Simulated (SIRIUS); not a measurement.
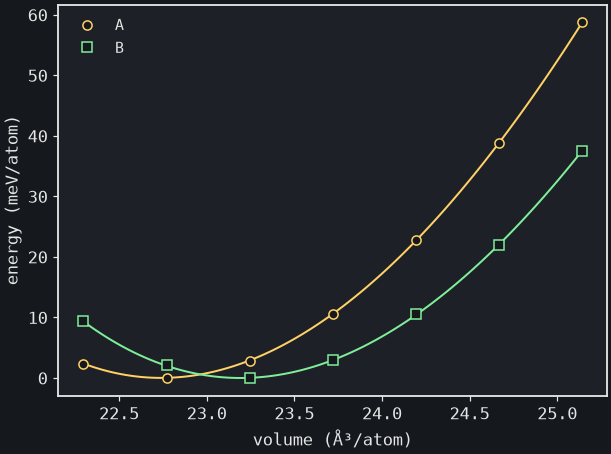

The figure compares two calculations of the energy against volume, each curve from its own zero. The first is for Zr, space group Im-3m (No. 229).

The cell holds 1 atom.

Method: all-electron LAPW DFT, no spin polarisation; energies at scaled volumes of the given cell, shape and fractions fixed, counted from the fit's minimum, third-order Birch-Murnaghan fit (SIRIUS 7.12.0). Level: PBE.

```json
{"setting": "k mesh", "value": "10×10×10"}
{"setting": "occupations", "value": "Fermi–Dirac"}
{"setting": "smearing width", "value": "0.05 eV"}
{"setting": "potentials", "value": "all electron FP LAPW"}
{"setting": "program settings", "value": "basis apw+lo standard, gk cutoff 3.46 1/bohr, pw cutoff 20 1/bohr"}
```

In the second, the level changes from PBE to revPBE.

Question: Which of A and B is the second calculation, and what did the change do?

Answer: B. The equilibrium volume rises from 22.74 to 23.19 Å³/atom (+2.0 %) and the bulk modulus falls from 85.2 to 81.9 GPa (−3.9 %).

V0 and the bulk modulus come from third-order Birch–Murnaghan fits.

Wall time of the runs: PBE equation of state, 2.6 min; revPBE equation of state, 2.8 min. They ran on one thread of Arm Neoverse V1. Each time covers all that its run computed. The hosts were shared with other jobs, which can slow a run.
